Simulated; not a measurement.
**Fe (slab): density, localisation and related maps**

Input

```
crystal:
  lattice:
    - [2.8315796545, 0.0, 0.0]
    - [0.0, 2.8315796545, 0.0]
    - [0.0, 0.0, 27.7421084454]
  atoms:
    - { symbol: Fe, position: [0.5, 0.5, 0.2703471517], spin: 2.44 }
    - { symbol: Fe, position: [0.0, 0.0, 0.321381118], spin: 2.44 }
    - { symbol: Fe, position: [0.5, 0.5, 0.3724150843], spin: 2.44 }
    - { symbol: Fe, position: [0.0, 0.0, 0.4234490506], spin: 2.44 }
    - { symbol: Fe, position: [0.5, 0.5, 0.4744830169], spin: 2.44 }
    - { symbol: Fe, position: [0.0, 0.0, 0.5255169831], spin: 2.44 }
    - { symbol: Fe, position: [0.5, 0.5, 0.5765509494], spin: 2.44 }
    - { symbol: Fe, position: [0.0, 0.0, 0.6275849157], spin: 2.44 }
    - { symbol: Fe, position: [0.5, 0.5, 0.678618882], spin: 2.44 }
    - { symbol: Fe, position: [0.0, 0.0, 0.7296528483], spin: 2.44 }
basis:
  ecutwfc: 420
kpoints:
  mp_grid: { grid: [12, 12, 1] }
hamiltonian:
  xc: pbe
scf:
  occupations: { method: gaussian, width: 0.1 }
output:
  forces: true
  eigenvalues: true
  populations: true
  write_density: true
  write_potential: true
  elf: true
  volumetric_format: npy
magnetization:
  spin_polarized: true
relax:
  adjacent_minimum: "off"
  f_tol: 0.02
  max_steps: 60
efield:
  axis: 3
  dipole_correction: true
checkpoint:
  read: start.run
  write: ck
  compress: false
  write_wavefunctions: false
  write_every: 100000
```

Run with:

```sh
dft run input.yaml --threads 2 --pin off --max-ram 5120MiB --backend cpu --events-out ev --progress --plain --runs-dir out
```

The fields are those of the relaxed geometry.

Spin-polarised.

These are results of an electronic-structure code, DFT PBE, scalar-relativistic, plane waves, PAW, not measurements.

Core electrons are frozen (PAW), and the valence fields are smoothed inside the atomic spheres.

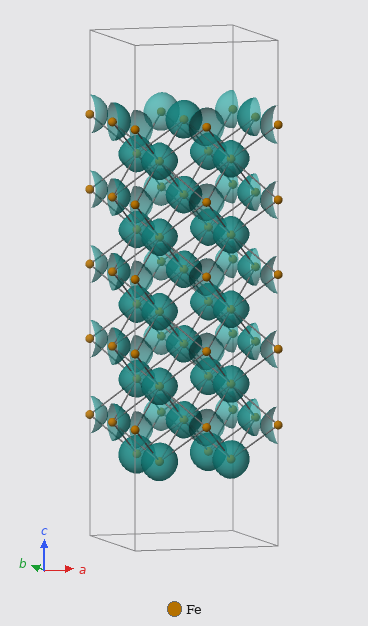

Figure 1. Isosurfaces of the magnetisation density (up minus down) at +0.5 (teal) and −0.5 e/Å³ (pink), seen slightly off an axis. Sticks mark near contacts.

> Describe the spin distribution.

The largest spin moments sit on Fe: +2.9 μB (×2), +2.4 μB (×4) and +2.2 μB (×4) in one cell of 10 atoms: parallel moments (a ferromagnetic arrangement) in this solution. The cell of the calculation (10 atoms) carries 24.1 μB of net spin moment. Only one sign reaches the isovalue.

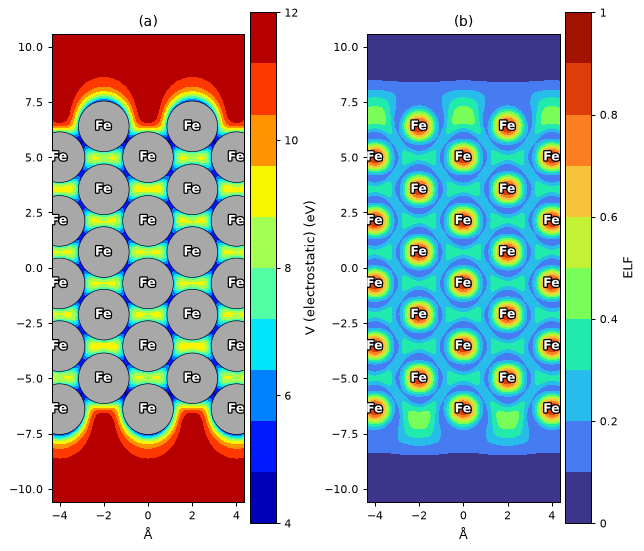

Figure 2. (a) electrostatic potential (local pseudopotential plus Hartree) felt by an electron; (b) ELF on the (110) plane of the calculation cell, a cut from vacuum to vacuum. Grey discs cover the atomic cores in the potential map.

> What do the fields say about this system?

- The section cuts through Fe sites.
- Fe–Fe (2.44 Å): the ELF is about 0.25 at the midpoint: no shared electron pair shows on this line.
- The features right at Fe lie inside the PAW spheres, where the map follows smoothed inner orbitals and isn't to be read closely.
- Outside the cores the potential energy rises away from the atoms and is highest in the vacuum; its zero is arbitrary.

> Does the calculation make it a metal, or give it a gap?

It is gapless in this calculation (a metal or semimetal).

Timing: the PBE relaxation behind this (10 atoms in its input) took 17 min of wall time on 2 threads of Intel Xeon at 2.5 GHz (Skylake/Cascade Lake), with a peak memory of 1.2 GiB. The host was shared, and the program was a development build.
